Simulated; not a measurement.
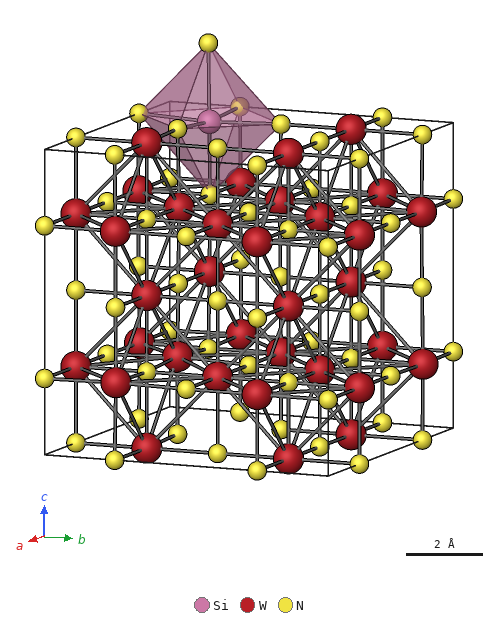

Fig. 1: The structure as given in the input (polyhedral view of the cell of the calculation, seen slightly off an axis; polyhedra are completed across the faces of the cell). An atom can appear more than once, as a periodic image.

Run report: W23SiN32, geometry relaxation (part 1 of 5)

W23SiN32 (defect cell, 56 atoms in the cell), computed with DFT PBE, scalar-relativistic, plane waves, PAW, spin-polarised.

The structure derives from an entry of the Crystallography Open Database.

Output:
```
settings of this run that can trade accuracy for cost: output.eigenvalues: false. Do not mix this run's numbers with those of runs without the same settings; the input reference describes each key
Engine: dft, x86_64-unknown-linux-gnu
Pseudopotentials: kind: paw
Pseudopotential: Si, paw, valence charge 4, recommended cutoff 420 eV (normal), Si.paw
Pseudopotential: W, paw, valence charge 14, recommended cutoff 420 eV (normal), W.paw
Pseudopotential: N, paw, valence charge 5, recommended cutoff 420 eV (normal), N.paw
Functional definition: PBE
  parameter kappa = 0.804
  parameter beta = 0.06672455060314922
  exchange = pbe_x(kappa = kappa, mu = beta*pi^2/3)
  correlation = pbe_c(beta = beta)
Crystal: 56 atoms, lattice volume = 560.291 Å³
Basis set: ecut = 420 eV, 11019 PW (Γ), exchange–correlation on 120×120×120 points (8 copies of the dense FFT grid, shifted against one another)
Bands: 301, of which v1, the nominal top of the filled ones, is band 243 counted from 1 (242 counted from 0)
Symmetry: 1 space group operations
Space group: P1 (ITA 1), of the structure as read, at distance tolerance 8.2e-5 Å
Magnetic group: BNS 1.1 (UNI 1), of the structure as read, at distance tolerance 8.2e-5 Å
k-points: 8
Non-local potential: Si, projectors of the file, l = 0: 2, l = 1: 2, l = 2: 2
Non-local potential: W, projectors of the file, l = 0: 3, l = 1: 2, l = 2: 2, l = 3: 1
Non-local potential: N, projectors of the file, l = 0: 2, l = 1: 2, l = 2: 1
PAW form: soft (Blöchl's): semilocal exchange-correlation on the pseudo side does not see the compensation charge
PAW one-centre angular grid: Si, 110 points (default); XC on 64 Gauss nodes
PAW one-centre angular grid: W, 590 points (default); XC on 64 Gauss nodes
PAW one-centre angular grid: N, 110 points (default); XC on 64 Gauss nodes
Initial density: superposition of atomic densities (chi_scale 0.1, normalization cell, long waves kept (reshape's long-wave potential 0.08 eV rms))
Starting moments: Σ|m| = 3.5 μB on 7 of 56 sites
Initial wavefunctions: pseudopotential atomic-orbital guess
Functional: x = pbe(κ = 0.804, μ = 0.2195149727645171), c = pbe(β = 0.06672455060314922)
SCF iter   1: F=—  HF=-251778.308081 eV  |F-HF|=—  |Δ(HF+E_count)|=         —  Δρ=7.89e-2 (↑7.67e-2 ↓7.89e-2)  dr2=1.59e2  dr2_m=4.91e-1  M=0.501 μB ∫|m|=0.994 μB  β_m=0.30  ethr=3.10e-3  ⟨swp⟩=6.9  Hψ=18162  notcnv=0  defer=208
Mixer restart at iter 1: flushing history
preconditioner: auto → Kerker (q_TF=auto, 2.664 Å⁻¹)  [metal: Δε(μ)=0.000 eV  Ē_g=10.842 eV  σ=0.050 eV  W_gap=0.00  n_scr=178 (ndim 8)  ℏωp=27.3 eV  f_vac=0.000  D(μ)=31.85/eV (n_scr^D=304)]
spin=Collinear: Kerker preconditioning applied to the charge; magnetization (m = ρ↑ − ρ↓) channel mixes plain (no charge-response kernel on spin).
SCF iter   2: F=—  HF=-251762.266352 eV  |F-HF|=—  |Δ(HF+E_count)|=    1.60e1  Δρ=4.07e-2 (↑3.73e-2 ↓4.07e-2)  dr2=3.87e1  dr2_m=2.81e-1  M=0.554 μB ∫|m|=0.849 μB  β_m=0.43  ethr=3.10e-3  ⟨swp⟩=3.0  Hψ=8475  notcnv=0  defer=632
SCF iter   3: F=—  HF=-251768.639330 eV  |F-HF|=—  |Δ(HF+E_count)|=    6.37e0  Δρ=1.73e-2 (↑1.44e-2 ↓1.73e-2)  dr2=5.39e0  dr2_m=8.07e-2  M=0.405 μB ∫|m|=0.506 μB  β_m=0.72  ethr=3.10e-3  ⟨swp⟩=3.1  Hψ=8410  notcnv=0  defer=661
SCF iter   4: F=—  HF=-251771.096198 eV  |F-HF|=—  |Δ(HF+E_count)|=    2.46e0  Δρ=7.69e-3 (↑6.76e-3 ↓7.69e-3)  dr2=1.47e0  dr2_m=1.71e-2  M=0.259 μB ∫|m|=0.314 μB  β_m=0.86  ethr=1.11e-3  ⟨swp⟩=2.4  Hψ=7565  notcnv=0  defer=659
SCF iter   5: F=—  HF=-251771.036923 eV  |F-HF|=—  |Δ(HF+E_count)|=   5.93e-2  Δρ=3.77e-3 (↑3.77e-3 ↓3.51e-3)  dr2=8.86e-1  dr2_m=7.45e-4  M=0.140 μB ∫|m|=0.171 μB  β_m=0.82  ethr=3.02e-4  ⟨swp⟩=2.9  Hψ=7684  notcnv=0  defer=635
SCF iter   6: F=—  HF=-251771.058654 eV  |F-HF|=—  |Δ(HF+E_count)|=   2.17e-2  Δρ=1.93e-3 (↑1.93e-3 ↓1.80e-3)  dr2=2.12e-1  dr2_m=8.94e-5  M=0.110 μB ∫|m|=0.119 μB  β_m=0.76  ethr=1.82e-4  ⟨swp⟩=2.0  Hψ=5739  notcnv=0  defer=641
SCF iter   7: F=—  HF=-251771.066597 eV  |F-HF|=—  |Δ(HF+E_count)|=         —  Δρ=8.21e-4 (↑8.14e-4 ↓8.21e-4)  dr2=3.69e-2  dr2_m=3.10e-5  M=0.097 μB ∫|m|=0.099 μB  β_m=0.76  ethr=4.36e-5  ⟨swp⟩=2.0  Hψ=6458  notcnv=0  defer=641
Mixer restart at iter 7: flushing history
SCF iter   8: F=—  HF=-251771.077112 eV  |F-HF|=—  |Δ(HF+E_count)|=   1.05e-2  Δρ=6.87e-4 (↑6.87e-4 ↓6.55e-4)  dr2=2.89e-2  dr2_m=1.39e-5  M=0.080 μB ∫|m|=0.082 μB  β_m=0.70  ethr=7.60e-6  ⟨swp⟩=2.0  Hψ=6698  notcnv=0  defer=641
SCF iter   9: F=—  HF=-251771.076368 eV  |F-HF|=—  |Δ(HF+E_count)|=   7.44e-4  Δρ=3.57e-4 (↑3.41e-4 ↓3.57e-4)  dr2=9.46e-3  dr2_m=6.41e-6  M=0.075 μB ∫|m|=0.077 μB  β_m=0.81  ethr=5.94e-6  ⟨swp⟩=2.0  Hψ=6103  notcnv=0  defer=641
SCF iter  10: F=—  HF=-251771.077319 eV  |F-HF|=—  |Δ(HF+E_count)|=   9.51e-4  Δρ=3.17e-4 (↑3.11e-4 ↓3.17e-4)  dr2=4.22e-3  dr2_m=3.18e-6  M=0.058 μB ∫|m|=0.059 μB  β_m=0.65  ethr=1.95e-6  ⟨swp⟩=2.1  Hψ=6562  notcnv=0  defer=641
SCF iter  11: F=—  HF=-251771.077266 eV  |F-HF|=—  |Δ(HF+E_count)|=   5.22e-5  Δρ=7.80e-5 (↑7.79e-5 ↓7.80e-5)  dr2=3.35e-4  dr2_m=1.55e-6  M=0.044 μB ∫|m|=0.045 μB  β_m=0.78  ethr=8.69e-7  ⟨swp⟩=2.0  Hψ=6623  notcnv=0  defer=641
SCF iter  12: F=—  HF=-251771.077347 eV  |F-HF|=—  |Δ(HF+E_count)|=   8.08e-5  Δρ=4.38e-5 (↑4.15e-5 ↓4.38e-5)  dr2=8.83e-5  dr2_m=8.42e-7  M=0.032 μB ∫|m|=0.033 μB  β_m=0.72  ethr=6.89e-8  ⟨swp⟩=2.0  Hψ=7236  notcnv=0  defer=641
SCF iter  13: F=—  HF=-251771.077354 eV  |F-HF|=—  |Δ(HF+E_count)|=   6.42e-6  Δρ=2.05e-5 (↑2.04e-5 ↓2.05e-5)  dr2=1.44e-5  dr2_m=5.67e-7  M=0.026 μB ∫|m|=0.027 μB  β_m=0.80  ethr=1.29e-8  ⟨swp⟩=2.1  Hψ=14850  notcnv=0
SCF iter  14: F=—  HF=-251771.077355 eV  |F-HF|=—  |Δ(HF+E_count)|=   1.28e-6  Δρ=1.33e-5 (↑1.26e-5 ↓1.33e-5)  dr2=3.80e-6  dr2_m=4.03e-7  M=0.022 μB ∫|m|=0.023 μB  β_m=0.90  ethr=2.97e-9  ⟨swp⟩=3.0  Hψ=9396  notcnv=0
SCF iter  15: F=-251771.077354 eV  HF=-251771.077356 eV  |F-HF|=2.03e-6  |Δ(HF+E_count)|=   9.03e-7  Δρ=9.13e-6 (↑9.13e-6 ↓8.44e-6)  dr2=2.76e-6  dr2_m=2.59e-7  M=0.018 μB ∫|m|=0.018 μB  ethr=7.81e-10  ⟨swp⟩=2.0  Hψ=8735  notcnv=0
WARN: the starting moments were not kept: the SCF closed with an absolute magnetisation of 1.8e-2 μB, where they sum to 3.5 μB in size (7 sites). That is at most 0.1 of that sum. Measured as dr2_m measures the in/out step, that magnetisation stands 6.7e-6 eV from none, at or under the dr2_threshold of 6.3e-5 eV: it is no larger than a step whose dr2_m would equal this threshold. The system may hold no moment; this SCF shows only that its start led to no more than that. To try another start: raise the starting moments (crystal.atoms[].spin, magnetization.per_species, magnetization.initial_magnetization, or on a non-collinear deck that types none of these the spinor_matrix: blocks that start its atoms; where the total moment is fixed, keep their sum and leave initial_magnetization as it is; typed ones take the place of any that the run laid by itself, positive ones on a crystal's lanthanoids without a Hubbard term where scf.initial_density.shell_occupations: [] is typed) or, if the notice of its spin-set hold's release reads "site moments contracting" or "site moments show no strong build", lengthen the hold (scf.mixing.spin_hold: { on: { confirm: 4 } }). Each may lead to a state that holds a moment. A second SCF, from the converged charge density, with the starting moments and any scf.initial_density.shell_occupations laid on it anew, would have followed, and was not run: the deck does not ask for one (magnetization.retry_lost_moments is false, the default). To let it run, set magnetization.retry_lost_moments: true and run the deck again, where that key's refused combinations let it; where memory then withholds it, that run's warning says so.
SCF 1 converged in 15 iterations: F = -251771.077354 eV  dr2 = 2.76e-6
  greatest PAW one-centre occupation: 1.000 electrons in one spin orbital (limit 2), on the W atom at site 4 (counted from 0), in its partial waves of l = 0
relax step   1: F+E_penalty+E_count = -251771.07735387 eV  Δ(F+E_penalty+E_count) = +0.000e0 eV  max|allowed force component| = 3.470e0 eV/Å  Δτ_max = 0.0000 Å  (15 SCF iters, dr2 threshold 6.25e-5 eV, accepted)
Initial density: handed on by an earlier stage of this run
Starting moments: Σ|m| = 3.5 μB on 7 of 56 sites; this step starts from the density that it was given
Initial wavefunctions: those handed on with the density
iter 1 solved again at ethr=1.47e-4 eV; its pass at ethr=3.10e-3 eV (dr2=7.12e-1 eV) is discarded
SCF iter   1: F=—  HF=-251773.171677 eV  |F-HF|=—  |Δ(HF+E_count)|=         —  Δρ=5.86e-3 (↑4.59e-3 ↓5.86e-3)  dr2=7.40e-1  dr2_m=1.39e-2  M=0.012 μB ∫|m|=0.083 μB  β_m=0.30  ethr=1.47e-4  ⟨swp⟩=1.9  Hψ=15477  notcnv=0  defer=650
preconditioner: auto → Kerker (q_TF=auto, 2.664 Å⁻¹)  [metal: Δε(μ)=0.018 eV  Ē_g=9.756 eV  σ=0.050 eV  W_gap=0.20  n_scr=178 (ndim 8)  ℏωp=27.3 eV  f_vac=0.015  D(μ)=26.95/eV (n_scr^D=250)]
spin=Collinear: Kerker preconditioning applied to the charge; magnetization (m = ρ↑ − ρ↓) channel mixes plain (no charge-response kernel on spin).
SCF iter   2: F=—  HF=-251773.159770 eV  |F-HF|=—  |Δ(HF+E_count)|=   1.19e-2  Δρ=4.23e-3 (↑3.27e-3 ↓4.23e-3)  dr2=3.09e-1  dr2_m=7.77e-3  M=0.010 μB ∫|m|=0.064 μB  β_m=0.62  ethr=1.47e-4  ⟨swp⟩=1.1  Hψ=4818  notcnv=0  defer=654
SCF iter   3: F=—  HF=-251773.152693 eV  |F-HF|=—  |Δ(HF+E_count)|=   7.08e-3  Δρ=1.02e-3 (↑9.33e-4 ↓1.02e-3)  dr2=3.87e-2  dr2_m=3.22e-4  M=0.005 μB ∫|m|=0.020 μB  β_m=0.65  ethr=6.35e-5  ⟨swp⟩=2.0  Hψ=7026  notcnv=0  defer=657
SCF iter   4: F=—  HF=-251773.148801 eV  |F-HF|=—  |Δ(HF+E_count)|=   3.89e-3  Δρ=3.32e-4 (↑3.32e-4 ↓3.20e-4)  dr2=4.97e-3  dr2_m=4.09e-6  M=0.003 μB ∫|m|=0.006 μB  β_m=0.70  ethr=7.95e-6  ⟨swp⟩=2.0  Hψ=6691  notcnv=0  defer=657
SCF iter   5: F=—  HF=-251773.148504 eV  |F-HF|=—  |Δ(HF+E_count)|=   2.97e-4  Δρ=1.70e-4 (↑1.64e-4 ↓1.70e-4)  dr2=1.50e-3  dr2_m=4.32e-6  M=0.002 μB ∫|m|=0.005 μB  β_m=0.83  ethr=1.02e-6  ⟨swp⟩=1.9  Hψ=6147  notcnv=0  defer=658
SCF iter   6: F=—  HF=-251773.148553 eV  |F-HF|=—  |Δ(HF+E_count)|=   4.89e-5  Δρ=1.13e-4 (↑1.12e-4 ↓1.13e-4)  dr2=1.03e-3  dr2_m=3.74e-7  M=0.001 μB ∫|m|=0.003 μB  β_m=0.73  ethr=3.09e-7  ⟨swp⟩=1.8  Hψ=5426  notcnv=0  defer=658
SCF iter   7: F=—  HF=-251773.148506 eV  |F-HF|=—  |Δ(HF+E_count)|=   4.76e-5  Δρ=3.58e-5 (↑3.56e-5 ↓3.58e-5)  dr2=6.77e-5  dr2_m=9.18e-8  M=0.001 μB ∫|m|=0.002 μB  β_m=0.82  ethr=2.12e-7  ⟨swp⟩=1.2  Hψ=4819  notcnv=0  defer=658
SCF iter   8: F=-251773.148492 eV  HF=-251773.148510 eV  |F-HF|=1.85e-5  |Δ(HF+E_count)|=   4.72e-6  Δρ=2.13e-5 (↑2.13e-5 ↓2.12e-5)  dr2=2.92e-5  dr2_m=6.56e-9  M=0.001 μB ∫|m|=0.001 μB  ethr=1.39e-8  ⟨swp⟩=1.9  Hψ=12687  notcnv=0
the starting moments were not kept: the SCF closed with an absolute magnetisation of 9.0e-4 μB, where they sum to 3.5 μB in size (7 sites). That is at most 0.1 of that sum. Measured as dr2_m measures the in/out step, that magnetisation stands 1.4e-8 eV from none, at or under the dr2_threshold of 1.0e-4 eV: it is no larger than a step whose dr2_m would equal this threshold.
SCF 2 converged in 8 iterations: F = -251773.148492 eV  dr2 = 2.92e-5
relax step   2: F+E_penalty+E_count = -251773.14849172 eV  Δ(F+E_penalty+E_count) = -2.071e0 eV  max|allowed force component| = 2.502e0 eV/Å  Δτ_max = 0.1173 Å  (8 SCF iters, dr2 threshold 1.00e-4 eV, accepted)
[... from here on the SCF iterations and repeated set-up lines of each step are left out, up to the last step ...]
SCF 3 converged in 8 iterations: F = -251775.351111 eV  dr2 = 7.10e-5
relax step   3: F+E_penalty+E_count = -251775.35111110 eV  Δ(F+E_penalty+E_count) = -2.203e0 eV  max|allowed force component| = 3.845e0 eV/Å  Δτ_max = 0.1950 Å  (8 SCF iters, dr2 threshold 1.00e-4 eV, accepted)
SCF 4 converged in 7 iterations: F = -251776.662580 eV  dr2 = 6.33e-5
relax step   4: F+E_penalty+E_count = -251776.66257974 eV  Δ(F+E_penalty+E_count) = -1.311e0 eV  max|allowed force component| = 4.150e0 eV/Å  Δτ_max = 0.1315 Å  (7 SCF iters, dr2 threshold 1.00e-4 eV, accepted)
SCF 5 converged in 7 iterations: F = -251777.397281 eV  dr2 = 5.04e-5
relax step   5: F+E_penalty+E_count = -251777.39728052 eV  Δ(F+E_penalty+E_count) = -7.347e-1 eV  max|allowed force component| = 5.297e0 eV/Å  Δτ_max = 0.1465 Å  (7 SCF iters, dr2 threshold 1.00e-4 eV, accepted)
SCF 6 converged in 7 iterations: F = -251779.636609 eV  dr2 = 5.40e-5
relax step   6: F+E_penalty+E_count = -251779.63660906 eV  Δ(F+E_penalty+E_count) = -2.239e0 eV  max|allowed force component| = 1.306e0 eV/Å  Δτ_max = 0.2000 Å  (7 SCF iters, dr2 threshold 1.00e-4 eV, accepted)
SCF 7 converged in 7 iterations: F = -251779.227745 eV  dr2 = 4.75e-5
relax step   7: F+E_penalty+E_count = -251779.22774470 eV  Δ(F+E_penalty+E_count) = +4.089e-1 eV  max|allowed force component| = 2.417e0 eV/Å  Δτ_max = 0.2000 Å  (7 SCF iters, dr2 threshold 1.00e-4 eV, rejected (line search))
SCF 8 converged in 10 iterations: F = -251779.979280 eV  dr2 = 5.46e-8
relax step   8: F+E_penalty+E_count = -251779.97928041 eV  Δ(F+E_penalty+E_count) = -3.427e-1 eV  max|allowed force component| = 4.788e-1 eV/Å  Δτ_max = 0.0879 Å  (10 SCF iters, accepted)
SCF 9 converged in 7 iterations: F = -251779.837748 eV  dr2 = 2.93e-6
relax step   9: F+E_penalty+E_count = -251779.83774825 eV  Δ(F+E_penalty+E_count) = +1.415e-1 eV  max|allowed force component| = 7.440e-1 eV/Å  Δτ_max = 0.1000 Å  (7 SCF iters, dr2 threshold 1.43e-5 eV, rejected (line search))
SCF 10 converged in 9 iterations: F = -251780.010196 eV  dr2 = 5.49e-8
relax step  10: F+E_penalty+E_count = -251780.01019608 eV  Δ(F+E_penalty+E_count) = -3.092e-2 eV  max|allowed force component| = 3.563e-1 eV/Å  Δτ_max = 0.0500 Å  (9 SCF iters, accepted)
SCF 11 converged in 6 iterations: F = -251779.985522 eV  dr2 = 1.42e-5
relax step  11: F+E_penalty+E_count = -251779.98552192 eV  Δ(F+E_penalty+E_count) = +2.467e-2 eV  max|allowed force component| = 3.818e-1 eV/Å  Δτ_max = 0.0500 Å  (6 SCF iters, dr2 threshold 1.71e-5 eV, rejected (line search))
SCF 12 converged in 9 iterations: F = -251780.040199 eV  dr2 = 1.12e-8
relax step  12: F+E_penalty+E_count = -251780.04019880 eV  Δ(F+E_penalty+E_count) = -3.000e-2 eV  max|allowed force component| = 8.058e-2 eV/Å  Δτ_max = 0.0231 Å  (9 SCF iters, accepted)
SCF 13 converged in 6 iterations: F = -251780.041785 eV  dr2 = 8.54e-8
relax step  13: F+E_penalty+E_count = -251780.04178496 eV  Δ(F+E_penalty+E_count) = -1.586e-3 eV  max|allowed force component| = 6.697e-2 eV/Å  Δτ_max = 0.0048 Å  (6 SCF iters, accepted)
SCF 14 converged in 6 iterations: F = -251780.042516 eV  dr2 = 1.32e-8
relax step  14: F+E_penalty+E_count = -251780.04251587 eV  Δ(F+E_penalty+E_count) = -7.309e-4 eV  max|allowed force component| = 6.206e-2 eV/Å  Δτ_max = 0.0047 Å  (6 SCF iters, accepted)
SCF 15 converged in 6 iterations: F = -251780.044415 eV  dr2 = 2.16e-7
relax step  15: F+E_penalty+E_count = -251780.04441510 eV  Δ(F+E_penalty+E_count) = -1.899e-3 eV  max|allowed force component| = 4.908e-2 eV/Å  Δτ_max = 0.0219 Å  (6 SCF iters, dr2 threshold 2.66e-6 eV, accepted)
iter 1 solved again at ethr=2.32e-11 eV; its pass at ethr=3.10e-3 eV (dr2=1.13e-7 eV) is discarded
SCF iter   1: F=—  HF=-251780.044415 eV  |F-HF|=—  |Δ(HF+E_count)|=         —  Δρ=2.65e-6 (↑2.61e-6 ↓2.65e-6)  dr2=1.13e-7  dr2_m=2.47e-10  M=0.000 μB ∫|m|=0.000 μB  β_m=0.65  ethr=2.32e-11  ⟨swp⟩=1.0  Hψ=11232  notcnv=0  defer=796
spin=Collinear: Resta preconditioning applied to the charge; magnetization (m = ρ↑ − ρ↓) channel mixes plain (no charge-response kernel on spin).
SCF iter   2: F=—  HF=-251780.044415 eV  |F-HF|=—  |Δ(HF+E_count)|=   5.44e-8  Δρ=1.38e-6 (↑1.38e-6 ↓1.37e-6)  dr2=3.47e-8  dr2_m=6.70e-11  M=0.000 μB ∫|m|=0.000 μB  β_m=0.61  ethr=2.32e-11  ⟨swp⟩=2.0  Hψ=6936  notcnv=0  defer=796
SCF iter   3: F=-251780.044415 eV  HF=-251780.044415 eV  |F-HF|=2.85e-9  |Δ(HF+E_count)|=   7.71e-9  Δρ=8.03e-7 (↑8.03e-7 ↓7.98e-7)  dr2=1.30e-8  dr2_m=1.96e-11  M=0.000 μB ∫|m|=0.000 μB  ethr=7.13e-12  ⟨swp⟩=1.8  Hψ=11269  notcnv=0
the starting moments were not kept: the SCF closed with an absolute magnetisation of 1.0e-5 μB, where they sum to 3.5 μB in size (7 sites). That is at most 0.1 of that sum. Measured as dr2_m measures the in/out step, that magnetisation stands 4.1e-12 eV from none, at or under the dr2_threshold of 1.0e-7 eV: it is no larger than a step whose dr2_m would equal this threshold.
SCF 16 converged in 3 iterations: F = -251780.044415 eV  dr2 = 1.30e-8
relax step  16: F+E_penalty+E_count = -251780.04441522 eV  Δ(F+E_penalty+E_count) = -1.154e-7 eV  max|allowed force component| = 4.918e-2 eV/Å  Δτ_max = 0.0000 Å  (3 SCF iters, accepted)
```

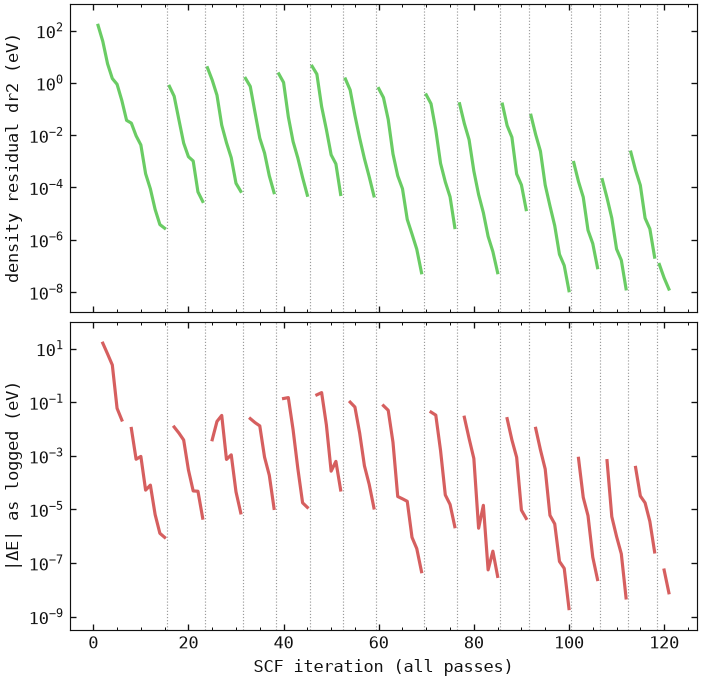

Fig. 2: Convergence of the self-consistent field: density residual dr2 and size of the energy change against the SCF iteration. The dotted lines part the SCF passes of the relaxation: geometry steps, rejected trials and re-solves on a re-selected basis. The 16 passes take 3 to 15 iterations each, 121 in all.

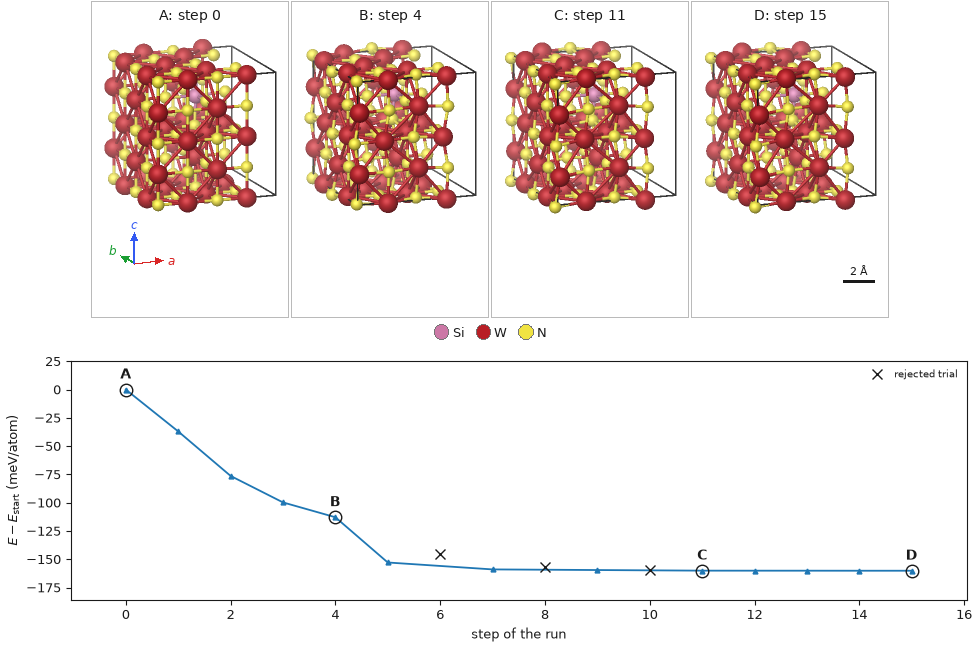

Fig. 3: Frames of the relaxation (ball-and-stick view of the cell of the calculation (origin shifted), seen slightly off an axis) above the curves, on which the letters mark them (the first geometry is step 0 here and step 1 in the log).

Timing: the run behind this (56 atoms in its input) took 7.3 min of wall time on 8 threads of Intel Xeon Platinum 8259CL (Skylake/Cascade Lake), with a peak memory of 6.5 GiB. Launch command: `dft run input.yaml --threads 8 --pin off --max-ram 16384MiB --backend cpu --events-out ev --progress --plain --runs-dir out`. The host was shared with other jobs. The program was a development build.
